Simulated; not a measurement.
Consider LiB.

The calculation's input:

```
crystal:
  lattice:
    - [4.009703826, 0.0, 0.0]
    - [-2.004851913, 3.4725053749, 0.0]
    - [0.0, 0.0, 3.09538022]
  atoms:
    - { symbol: Li, position: [0.33333333, 0.66666667, 0.25] }
    - { symbol: Li, position: [0.66666667, 0.33333333, 0.75] }
    - { symbol: B, position: [0.0, 0.0, 0.25] }
    - { symbol: B, position: [0.0, 0.0, 0.75] }
basis:
  ecutwfc: 420
kpoints:
  mp_grid: { grid: [12, 12, 14] }
hamiltonian:
  xc: pbesol
scf:
  occupations: { method: gaussian, width: 0.1 }
output:
  forces: true
  stress: true
  eigenvalues: true
  write_density: true
  write_potential: true
  elf: true
  volumetric_format: npy
relax:
  adjacent_minimum: "off"
  f_tol: 0.005
  max_steps: 80
  cell: { stress_tol: 0.05 }
```

Run with:

```sh
dft run input.yaml --threads 1 --pin off --max-ram 2560MiB --backend cpu --events-out ev --progress --plain --runs-dir out
```

Below, planes, directions and counts refer to the conventional cell (a = 3.99 Å, b = 3.99 Å, c = 3.11 Å, α = 90.00°, β = 90.00°, γ = 120.00°).

The fields are those of the relaxed geometry.

Space group P6₃/mmc; a cell that goes back to a database of computed crystals (as listed there, or changed since), not necessarily the ambient phase.

Theory: DFT PBEsol, scalar-relativistic, plane waves, PAW.

### What will maps of the valence pseudo-density and electron localisation function show?

B–B (1.55 Å): ρ at the midpoint is about 1.2 e/Å³; the ELF peaks at about 0.90 between the atoms.
Li–B (2.30 Å): ρ is about 0.19 e/Å³ halfway; the ELF peaks at about 0.60 in the valence shell of B, 1.0 Å from its nucleus, and is about 0.50 at the midpoint.

### Does the calculation give a band gap?

It is metallic or semimetallic at this level of theory: no gap opens.

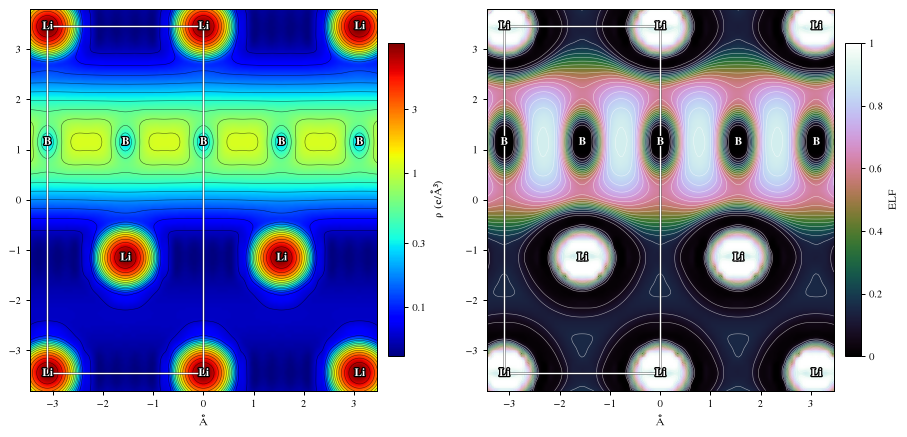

Computed valence pseudo-density and electron localisation function on the (110) plane of the conventional cell, in this order. 

Cost: a run of the PBEsol cell relaxation behind this (4 atoms in its input) took 18 s on one thread of Arm Neoverse V1, with a peak memory of 0.36 GiB. The host was shared, and the program was a development build.
